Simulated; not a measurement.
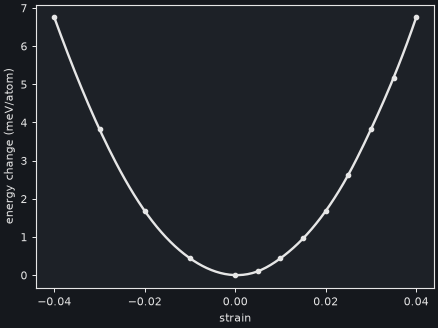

The picture above shows the energy change against strain.

How it was computed, with an electronic-structure code: homogeneous strain of a crystal along one Voigt pattern with engineering shear, fractional coordinates fixed, by plane-wave density functional theory with PAW datasets, free energies less that of the undisturbed cell, pressure positive in compression; scalar-relativistic. Level: PBEsol, no spin polarisation.

For which of these solids was it computed?
A. TiAl, P-6m2 (No. 187), 16.2 Å³/atom, strain pattern [0, 0, 1, 0, 0, 0]
B. SrTiO₃, Pm-3m (No. 221), 11.8 Å³/atom, strain pattern [0, 0, 0, 1, 0, 0]
C. Ag, Fm-3m (No. 225), 16.7 Å³/atom, strain pattern [1, 1, 0, 0, 0, 0]

B, SrTiO₃: energy change from 0.00 meV/atom to 6.75 meV/atom. The others give: TiAl, energy change from 0.00 meV/atom to 4.89 meV/atom; Ag, energy change from 0 meV/atom to 1099 meV/atom.

Cost: 27 of the runs behind this (PBEsol single point) took 4.3 to 19 s of wall time each (median 13 s), on one thread of Arm Neoverse V1 or Arm Neoverse V2. The hosts were shared, and the program was a development build.
